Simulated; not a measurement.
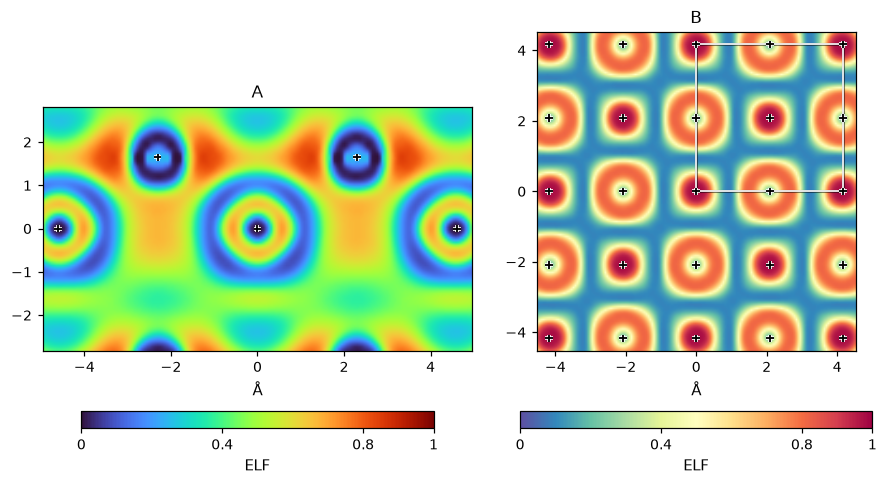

The electron localisation function of 2 systems, each on a plane through atoms (crosses mark nuclei in the plane).

Theory: Kohn-Sham DFT of a periodic cell, PBEsol, built-in PAW.

System 1: TiAl, the (110) plane of the conventional cell. Space group P-6m2; a cell that goes back to a database of computed crystals (as listed there, or changed since), not necessarily the ambient phase.

```cif
data_structure
_symmetry_space_group_name_H-M 'P 1'
_symmetry_Int_Tables_number 1
_cell_length_a 2.8508
_cell_length_b 2.8508
_cell_length_c 4.6125
_cell_angle_alpha 90.000
_cell_angle_beta 90.000
_cell_angle_gamma 120.000
_cell_volume 32.47
loop_
_atom_site_label
_atom_site_type_symbol
_atom_site_fract_x
_atom_site_fract_y
_atom_site_fract_z
_atom_site_occupancy
Ti1 Ti 0.00000 0.00000 0.00000 1
Al1 Al 0.33333 0.66667 0.50000 1
```

System 2: CoO, the (010) plane of the conventional cell. Space group Fm-3m; spin-polarised.

Q: Which map belongs to which system?

A: Panel A is system 1, TiAl: the plane holds Ti and Al. Ti–Al (2.83 Å): the ELF is about 0.40 at the midpoint. Panel B is system 2, CoO: the plane holds Co and O. Co–O (2.09 Å): the ELF peaks at about 0.80 in the valence shell of O, 0.6 Å from its nucleus, and is about 0.15 at the midpoint (no localised pair shows between them).

Of two timed runs behind this (PBEsol cell relaxation; inputs of 2 atoms), the shorter needed 9 s of wall time and the longer 15 s, on 2 threads of Arm Neoverse V1. Launch command: `dft run input.yaml --threads 2 --pin off --max-ram 5632MiB --backend cpu --events-out ev --progress --plain --runs-dir out`. The hosts were shared, and the program was a development build.
